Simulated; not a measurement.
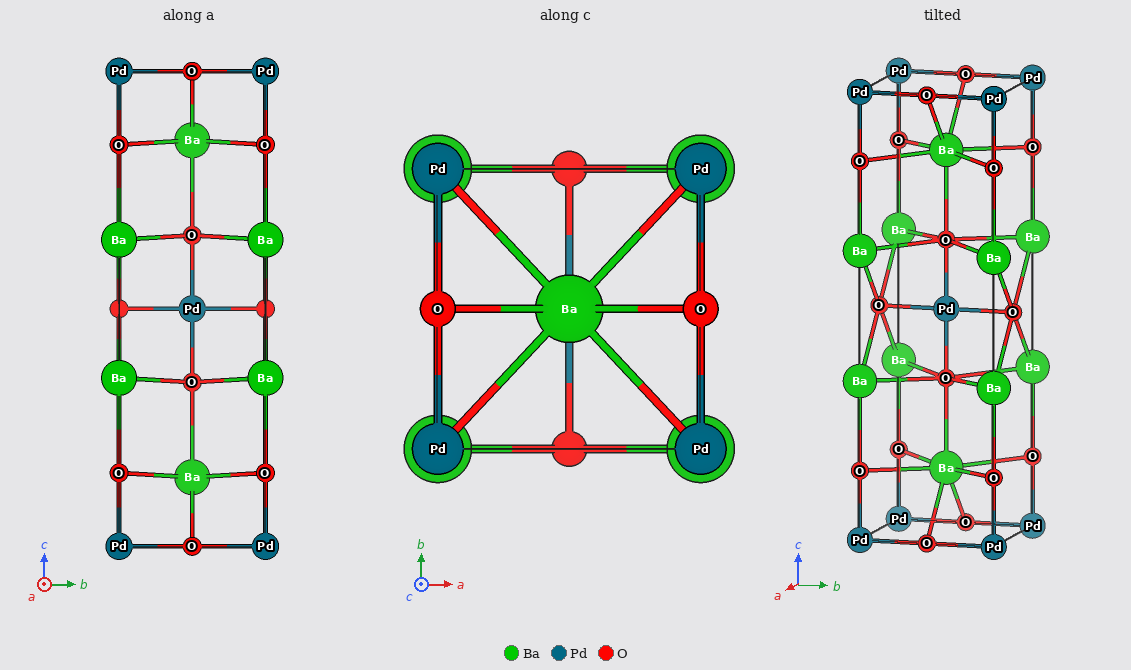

Drawn in the ball-and-stick manner and seen along the a axis, along the c axis and slightly off an axis. Thin lines show the conventional unit cell, with boundary atoms drawn in all their periodic places. Cell: a = 3.848 Å, b = 4.101 Å, c = 13.308 Å, α = 90.00°, β = 90.00°, γ = 90.00°.

State composition, symmetry and coordination.

- The stoichiometry is Ba$_{2}$PdO$_{3}$.
- Its lattice is body-centred orthorhombic, its space group Immm (No. 71).
- The cell holds 12 atoms (4 Ba, 2 Pd, 6 O), Z = 2.
- About every Ba there are seven O at about 2.7 to 2.8 Å. Around each Pd lie four O in a square planar arrangement at about 2.1 Å. O takes two kinds of site: 2d with four Ba and two Pd in a distorted octahedral arrangement (about 2.7 Å to Ba, 2.1 Å to Pd); 4i with five Ba and one Pd in a distorted octahedral arrangement (about 2.7 to 2.8 Å to Ba, 2.1 Å to Pd).
- With all bonds counted the structure is a three-dimensional framework. Leaving out the bonds to Ba, what remains is PdO3 chains along [010].

The cell started as a structure as deposited in the Crystallography Open Database. Earlier steps of the study may have refined or changed the cell and positions. A calculation with the program used it as input.

Run time: the PBE0 single point behind this (6 atoms in its input) took 4 min (wall time) on one NVIDIA H100 GPU, with 2 threads of AMD EPYC 7R13 (Zen 3). The host was shared, so the time is rough. The program was a development build.
